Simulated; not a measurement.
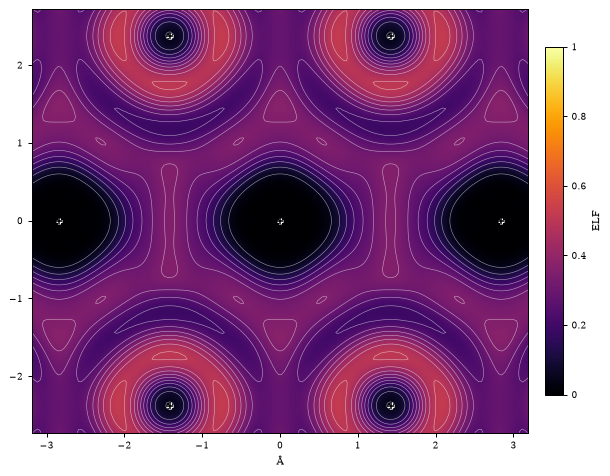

The ELF on a plane through atoms (crosses mark nuclei in the plane).

Method: Kohn-Sham DFT of a periodic cell, PBEsol, all-electron PAW datasets made for the crystal.

Candidates:
A. TiSi₂, a = 3.53 Å, b = 13.52 Å, c = 3.57 Å, α = 90.00°, β = 90.00°, γ = 90.00°. Space group Cmcm; a structure from a database of computed crystals, not necessarily the ambient phase; computed pressure about −2 GPa in this cell.
B. NbRh, a = 2.84 Å, b = 2.84 Å, c = 3.81 Å, α = 90.00°, β = 90.00°, γ = 90.00°. Space group P4/mmm.
C. Pt, a = 3.92 Å, b = 3.92 Å, c = 3.92 Å, α = 90.00°, β = 90.00°, γ = 90.00°. Space group Fm-3m.

**Which system is this?**

Candidate B: NbRh on the (101̄) plane of the conventional cell, which holds Rh and Nb. Nb–Rh (2.77 Å): the ELF is about 0.30 at the midpoint: no shared electron pair shows on this line. Rh–Rh (2.84 Å): the ELF is about 0.35 at the midpoint.

Time and hardware: 3 timed runs behind this took 8.2 s to 2.1 min of wall time each, on 1 to 4 threads of various Arm Neoverse and Intel Xeon processors. The hosts were shared, so the times are rough. The program was a development build.
